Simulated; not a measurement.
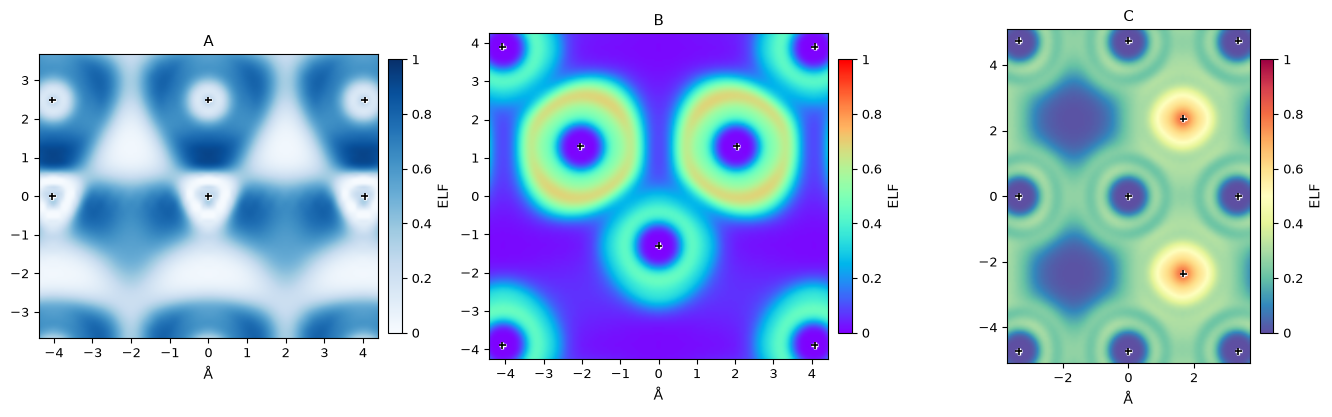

The ELF of 3 systems, each on a plane through atoms (crosses mark nuclei in the plane).

Level of theory: DFT PBE, scalar-relativistic, plane waves, PAW.

System 1: In₂Au, the (011) plane of the conventional cell. Space group Fm-3m; computed without spin polarisation.

System 2: AlAs, the (100) plane of the conventional cell. Space group P6₃mc; a cell that goes back to a database of computed crystals (as listed there, or changed since), not necessarily the ambient phase.

System 3: TePb, the (110) plane of the conventional cell. Space group P6₃/mmc; a generated structure, not necessarily the stable one.

```cif
data_structure
_symmetry_space_group_name_H-M 'P 1'
_symmetry_Int_Tables_number 1
_cell_length_a 4.4996
_cell_length_b 4.4996
_cell_length_c 8.1582
_cell_angle_alpha 90.000
_cell_angle_beta 90.000
_cell_angle_gamma 120.000
_cell_volume 143.05
loop_
_atom_site_label
_atom_site_type_symbol
_atom_site_fract_x
_atom_site_fract_y
_atom_site_fract_z
_atom_site_occupancy
Pb1 Pb 0.33333 0.66667 0.75000 1
Te1 Te 0.00000 0.00000 0.00000 1
Pb2 Pb 0.66667 0.33333 0.25000 1
Te2 Te 0.00000 0.00000 0.50000 1
```

Question: Match each panel to its system.

Answer: Panel A is system 2, AlAs: the plane holds Al and As. Al–As (2.49 Å): the ELF peaks at about 0.90 between the atoms, as expected for localised, covalent bonding. Panel B is system 3, TePb: the plane holds Pb and Te. Te–Pb (3.30 Å): the ELF peaks at about 0.65 in the valence shell of Te, 1.3 Å from its nucleus, and drops to about 0.25 between the two atoms. Panel C is system 1, In₂Au: the plane holds In and Au. In–Au (2.90 Å): the ELF is about 0.30 at the midpoint (no shared electron pair shows on this line).

Run times: 3 timed runs behind this (PBE cell relaxation; inputs of 3 to 4 atoms) took 23 to 47 s of wall time each, on 1 to 2 threads of Arm Neoverse V2. Launch command of the longest: `dft run input.yaml --threads 1 --pin off --max-ram 2560MiB --backend cpu --events-out ev --progress --plain --runs-dir out`. The hosts were shared, so the times are rough. The program was a development build.
